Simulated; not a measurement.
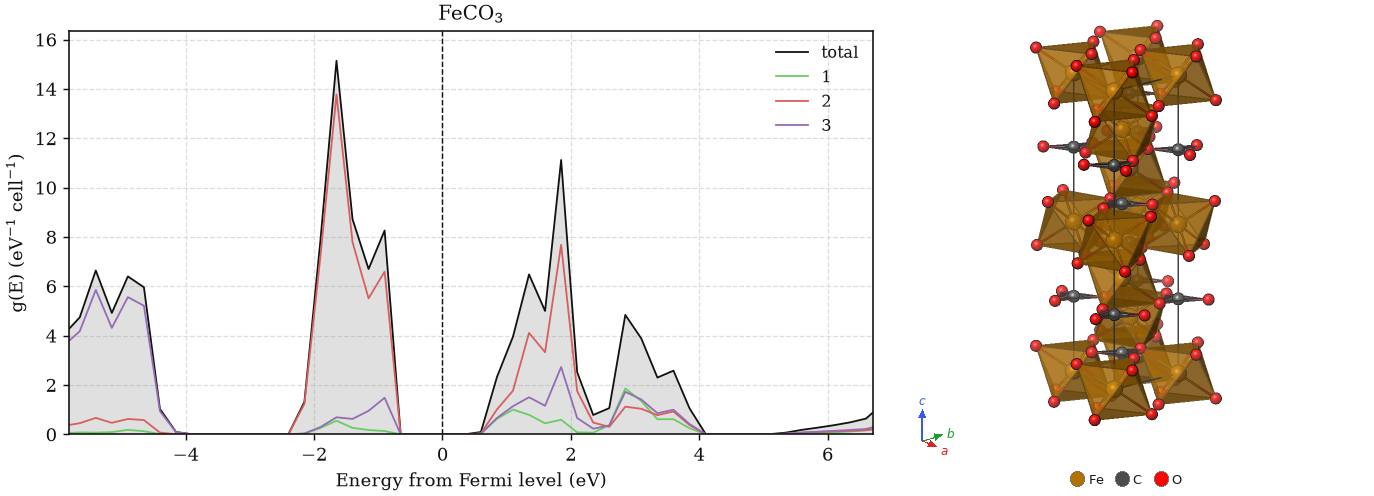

Density of states, beside the structure. Energies are counted from the Fermi level. The partial curves are projected on Löwdin-orthogonalised atomic shells.

System: FeCO₃, space group R-3c, 10 atoms in the cell, a database entry, rescaled.

Method: DFT with PBE, PAW plane waves, Ueff = 1.56 eV on Fe d, spin-polarised, 5×5×5 k mesh, Fermi-Dirac smearing of 0.1 eV.

Assign each number in the legend. The candidates: C, Fe, O.

Answer. 1 is C; 2 is Fe; 3 is O.

Metal or insulator, going by the density of states?

Answer. There is a gap; over the k points computed it is 1.46 eV.

The run started without moments. The cell is at 45 GPa in this functional.

Run time: the run behind this (10 atoms in its input) took 47 s on 2 threads (processor not recorded). The program was a development build.
